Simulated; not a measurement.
Input of the run:

```
crystal:
  lattice:
    - [5.6285599811, 0.0, 0.0]
    - [-2.8142799906, 4.8744759304, 0.0]
    - [0.0, 0.0, 4.5039465937]
  atoms:
    - { symbol: Ti, position: [0.3436961574, 0.1718480787, 0.75] }
    - { symbol: Ti, position: [0.8281519213, 0.1718480787, 0.75] }
    - { symbol: Ti, position: [0.8281519213, 0.6563038426, 0.75] }
    - { symbol: Ti, position: [0.6563038426, 0.8281519213, 0.25] }
    - { symbol: Ti, position: [0.1718480787, 0.8281519213, 0.25] }
    - { symbol: Ti, position: [0.1718480787, 0.3436961574, 0.25] }
    - { symbol: Si, position: [0.3333333333, 0.6666666667, 0.75] }
    - { symbol: Si, position: [0.6666666667, 0.3333333333, 0.25] }
basis:
  ecutwfc: 500
kpoints:
  mp_grid: { grid: [6, 6, 8] }
  band_path:
    path:
      - [[0.0, 0.0, 0.0], [0.5, 0.0, 0.0], [0.33333333, 0.33333333, 0.0], [0.0, 0.0, 0.0], [0.0, 0.0, 0.5], [0.5, 0.0, 0.5], [0.33333333, 0.33333333, 0.5], [0.0, 0.0, 0.5]]
      - [[0.5, 0.0, 0.5], [0.5, 0.0, 0.0]]
      - [[0.33333333, 0.33333333, 0.5], [0.33333333, 0.33333333, 0.0]]
    npoints: 14
hamiltonian:
  xc: r2scan
scf:
  occupations: { method: gaussian, width: 0.1 }
  n_extra_bands: 20
output:
  forces: true
  stress: true
  eigenvalues: true
  populations: true
  dos: { projected: true, de: 0.02, nscf_kmesh: { grid: [9, 9, 12] } }
  bader: true
  write_density: true
  write_potential: true
  elf: true
  volumetric_format: npy
```

Launched with:
```bash
dft run input.yaml --threads 2 --pin off --max-ram 5120MiB --backend cpu --events-out ev --progress --plain --runs-dir out
```

What will the band structure and density of states look like? The path is Γ–M–K–Γ–A–L–H–A|L–M|H–K.

A metal: bands cross the Fermi level along this path. At L the nearest levels lie 0.05 eV below and 0.54 eV above the Fermi level. The density of states at the Fermi level isn't well fixed here: it changes fast, and within 0.3 eV it runs from 2.7 to 9.8 per eV and cell.

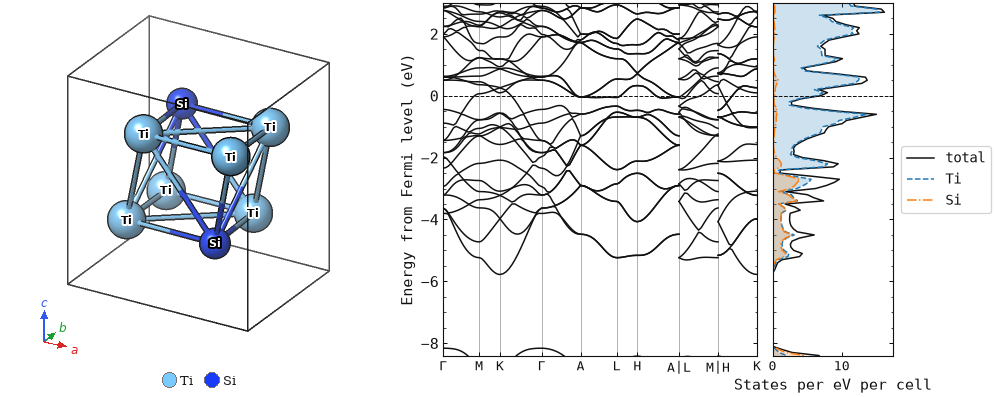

Band structure and density of states, beside the structure. Energies are counted from the Fermi level. The partial curves are projected on Löwdin-orthogonalised atomic shells.

Run time: the r2SCAN single point behind this (8 atoms in its input) took 74 s of wall time on 2 threads of AMD EPYC 7R43 (Zen 3), with a peak memory of 1.1 GiB. The host was shared, so the time is rough. The program was a development build.
